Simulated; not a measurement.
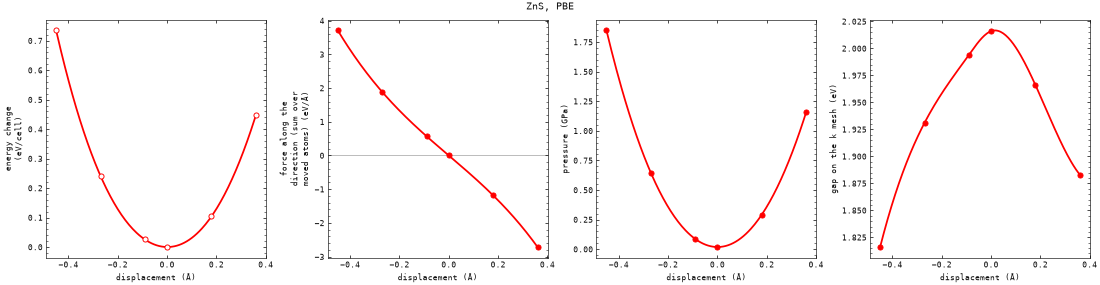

The figure shows the energy change, force along the direction (sum over moved atoms), pressure and gap on the k mesh against displacement for ZnS, space group F-43m (No. 216).

Starting cell:
```xyz
8
Lattice="5.4431 0.0000 0.0000 0.0000 -5.4431 0.0000 0.0000 0.0000 -5.4431" Properties=species:S:1:pos:R:3 pbc="T T T"
Zn    0.0000    0.0000    0.0000
Zn    2.7216   -2.7216    0.0000
Zn    2.7216    0.0000   -2.7216
Zn    0.0000   -2.7216   -2.7216
S     4.0823   -4.0823   -4.0823
S     1.3608   -1.3608   -4.0823
S     1.3608   -4.0823   -1.3608
S     4.0823   -1.3608   -1.3608
```

How it was computed, with an electronic-structure code: one atom of a crystal moved along a line, all else fixed, by plane-wave density functional theory with PAW datasets, free energies less that of the undisturbed cell, pressure positive in compression; scalar-relativistic. Level: PBE, no spin polarisation.

- wave cutoff: 420 eV
- k mesh: 6×6×6
- occupations: Gaussian
- smearing width: 0.05 eV
- k shift: (0, 0, 0) (mesh steps)
- start: relaxed
- moved atom: 1
- direction: (−0.7071, 0.7071, 0) (Cartesian unit vector)

Does the undistorted structure sit at the bottom of the curve?

Answer. Yes: the energy rises on both sides of the starting structure, which is therefore a minimum along this path.

What does the force along the direction (sum over moved atoms) do across the range?

Answer. It falls from 3.71 eV/Å at displacement −0.45 Å to −2.71 eV/Å at 0.36 Å, and changes sign near 0.00 Å.

Time and hardware: 6 of the runs behind this (PBE single point; inputs of 8 atoms) needed 1.9 to 48 s of wall time each (median 39 s), on 1 to 2 threads of AMD EPYC 9R45 (Zen 5) or Intel Xeon Platinum 8488C (Sapphire Rapids). Launch command of the longest: `dft run input.yaml --threads 1 --pin off --max-ram 2560MiB --backend cpu --events-out ev --progress --plain --runs-dir out`. The hosts were shared, so the times are rough. The program was a development build.
